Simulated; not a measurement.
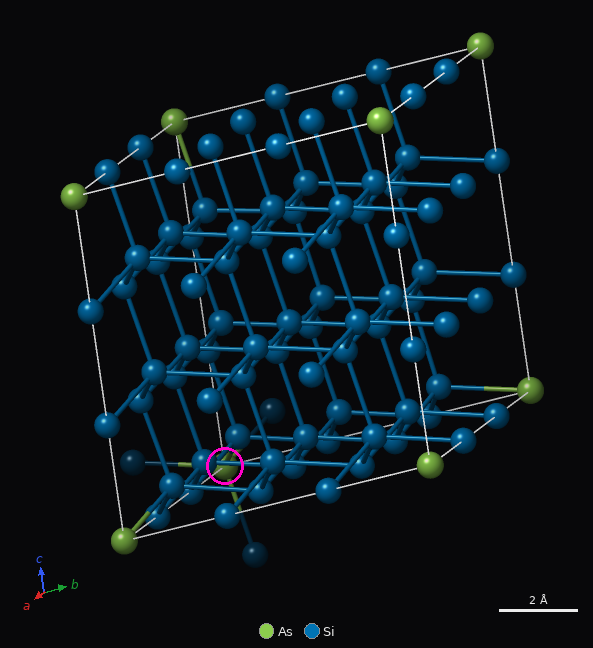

Ball-and-stick drawing of the structure, looking slightly off an axis. The simulation cell is drawn as a box. The neighbours of the ringed atom that lie outside the box are added in fainter colours.

Cell constants: a = 11.520 Å, b = 11.520 Å, c = 11.520 Å, α = 60.00°, β = 60.00°, γ = 60.00°.

The composition is Si₅₃As.

What are the crystal system and the lattice centring?

Face-centred cubic.

Describe the bonded network.

The bonds build a three-dimensional framework.

The initial geometry was a measured structure from the Crystallography Open Database, repeated into a supercell with a point defect put in. The atoms were relaxed in a fixed cell with the program, DFT, PBE, plane-wave PAW, scalar-relativistic, frozen cores.

The run behind this (54 atoms in its input) took 33 s on 4 threads of Intel Xeon 6975P-C (Granite Rapids), with a peak memory of 3.7 GiB. The host was shared, so the time is rough. The program was a development build.
